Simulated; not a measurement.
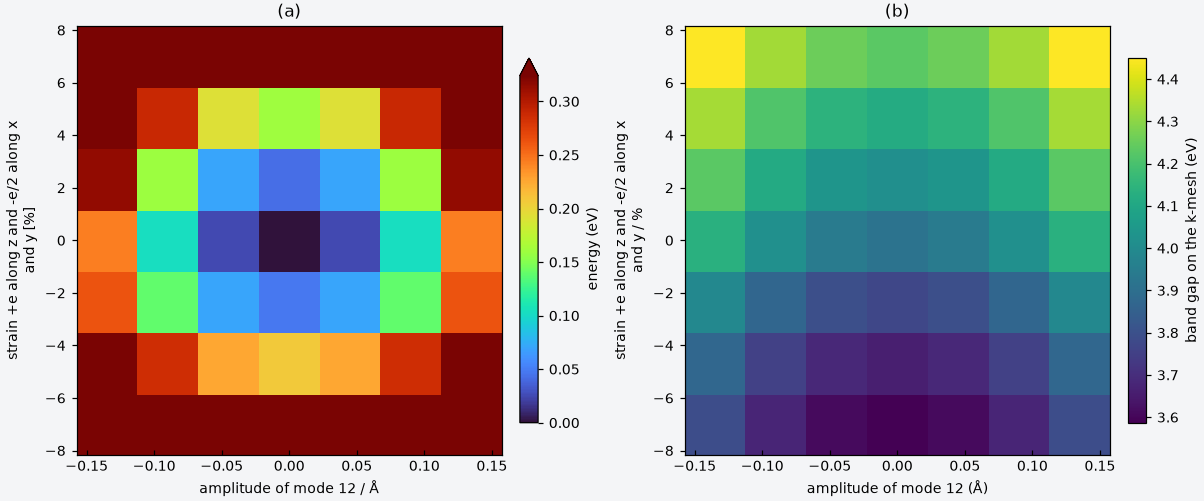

ZrO2 (I4_1/amd, No. 141; 6 atoms in the cell). The energy is mapped over a normal mode and a strain (zone-centre modes of the 6-atom cell of this scan) (x along [1 0 0], y along [0 1 0], z along [0 0 1] of the conventional cell). First axis: amplitude of mode 12 (426 cm⁻¹), largest displacement in the unstrained cell. Second axis: strain +e along z and -e/2 along x and y. Nothing is relaxed (the pattern is fixed in fractional coordinates). The scan uses a 7 × 7 grid; 28 points were computed and 21 follow by symmetry. Points are written as (first, second). Energies are in eV per cell, from the lowest grid point. Level of theory: DFT PBE, scalar-relativistic, plane waves, PAW. Settings: cutoff 520 eV, k-mesh 8×8×8, gaussian smearing 0.05 eV, no spin polarisation.

Panel (a) is the energy; panel (b) is the computed band gap on the k-mesh, in eV.

The picture shows one coloured cell a grid point, one colour for all values above the top of the scale.

> How does the band gap on the k-mesh vary over the map, and what is it at the lowest grid point?

It runs from 3.59 eV at (0.000 Å, −7.00 %) to 4.45 eV at (−0.135 Å, 7.00 %). At the lowest grid point, (0.000 Å, 0.00 %), it is 3.92 eV.

PAW datasets: the set soft_1.

Timing: the run behind this (6 atoms in its input) took 13 min of wall time on 2 threads of Intel Xeon at 2.5 GHz (Skylake/Cascade Lake). Command: `dft run input.yaml --threads 2 --pin off --max-ram 4096MiB --backend cpu --events-out ev --progress --plain --runs-dir out`. The host was shared with other jobs. The program was a development build.
